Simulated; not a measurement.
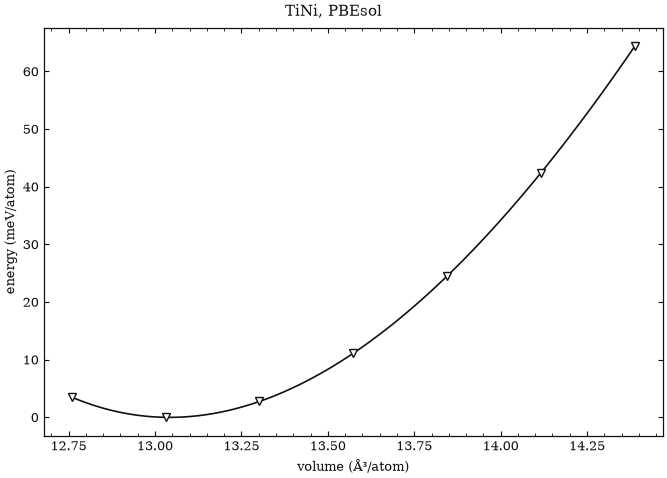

Plotted: energy against volume for TiNi, space group P-1 (No. 2).

Structure:
```
CELL_PARAMETERS angstrom
2.79989 0.00000 0.00000
-0.00131 4.17109 0.00000
-0.45186 -0.00906 4.64906
ATOMIC_POSITIONS crystal
Ni 0.02096 0.24946 0.17805
Ni 0.97904 0.75054 0.82195
Ti 0.56461 0.74955 0.28832
Ti 0.43539 0.25045 0.71168
```

Method: all-electron LAPW DFT, collinear spins; energies at scaled volumes of the given cell, shape and fractions fixed, counted from the fit's minimum, third-order Birch-Murnaghan fit. Level: PBEsol, collinear spin.

k mesh 10×7×6; occupations Fermi–Dirac; smearing width 0.05 eV; potentials all electron LAPW, scalar relativistic; program settings basis error eV/atom 0.001.

From this curve and the settings, what does the calculation give for the pressure at the same points?

The pressure falls from 4.05 GPa at volume 12.76 Å³/atom to −14.05 GPa at 14.39 Å³/atom, and changes sign near 13.04 Å³/atom.

| volume (Å³/atom) | pressure (GPa) |
| --- | --- |
| 12.76 | 4.05 |
| 13.03 | 0.16 |
| 13.30 | −3.34 |
| 13.57 | −6.47 |
| 13.85 | −9.28 |
| 14.12 | −11.80 |
| 14.39 | −14.05 |

Caveats: the program warns: seeded moment not kept; the atomic fractions, and in a volume scan the shape, are frozen while scaling, which makes layered, chain and framework solids too stiff.

The PBEsol equation of state behind this (4 atoms in its input) took 13 min (wall time) on 4 threads of Arm Neoverse V1. The host was shared with other jobs. The program was a development build.
